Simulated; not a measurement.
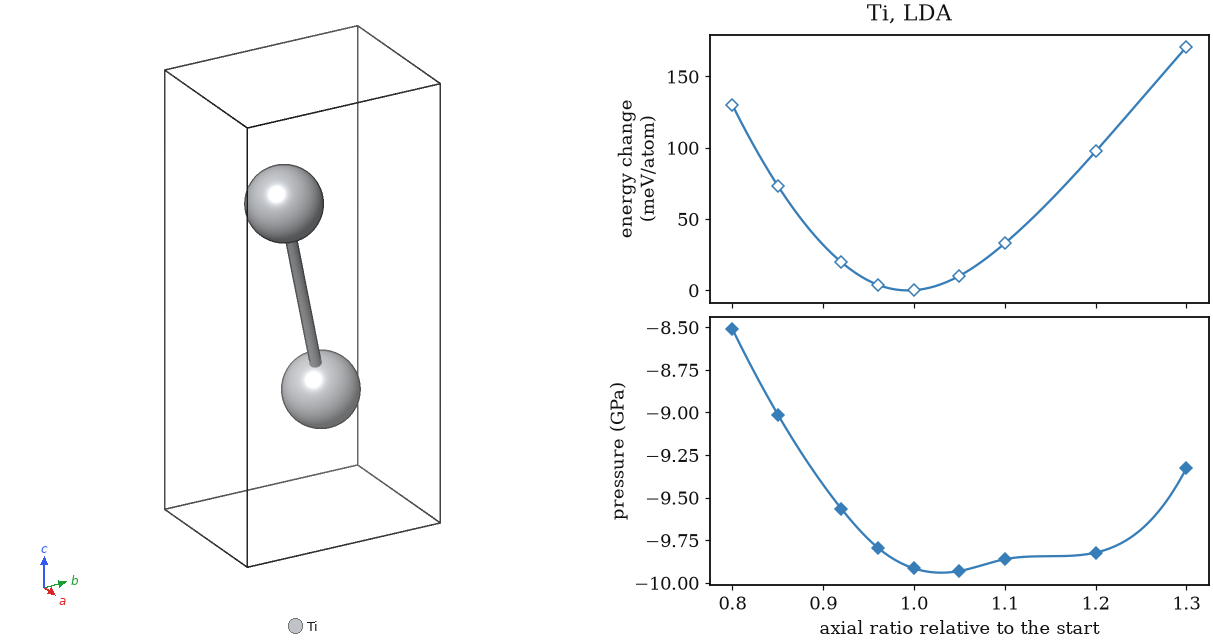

Method: deformation of a crystal at fixed volume, lengths along the axis scaled against those across it, fractional coordinates fixed, by plane-wave density functional theory with PAW datasets, free energies less that of the undisturbed cell, pressure positive in compression; scalar-relativistic. Level: LDA, no spin polarisation.

wave cutoff 420 eV; k mesh 21×21×12; occupations Gaussian; smearing width 0.15 eV; k shift (0, 0, 0) (mesh steps); start as given; path axial; axis direction (0, 0, 1) (Cartesian unit vector).

The given structure:
```xyz
2
Lattice="2.9500 0.0000 0.0000 -1.4750 2.5548 0.0000 0.0000 0.0000 4.6860" Properties=species:S:1:pos:R:3 pbc="T T T"
Ti    0.0000    1.7032    1.1715
Ti    1.4750    0.8516    3.5145
```

Energy change and pressure against relative axial ratio for Ti, space group P6_3/mmc (No. 194). The cell is drawn beside the plot.

The energy change is 130 meV/atom at relative axial ratio 0.80 and 171 meV/atom at 1.30; the lowest computed point is at relative axial ratio 1.00 (0 meV/atom), and no other minimum shows. The pressure goes from −8.512 GPa at relative axial ratio 0.80 to −9.328 GPa at 1.30, not monotonically, with a low of −9.931 GPa at 1.05.

Note: reference crystal is not relaxed; the atomic fractions, and in a volume scan the shape, are frozen while scaling, which makes layered, chain and framework solids too stiff.

Timing: 9 of the runs behind this (LDA single point; inputs of 2 atoms) needed 13 to 18 s of wall time each (median 14 s), on one thread (processor not recorded). The program was a development build.
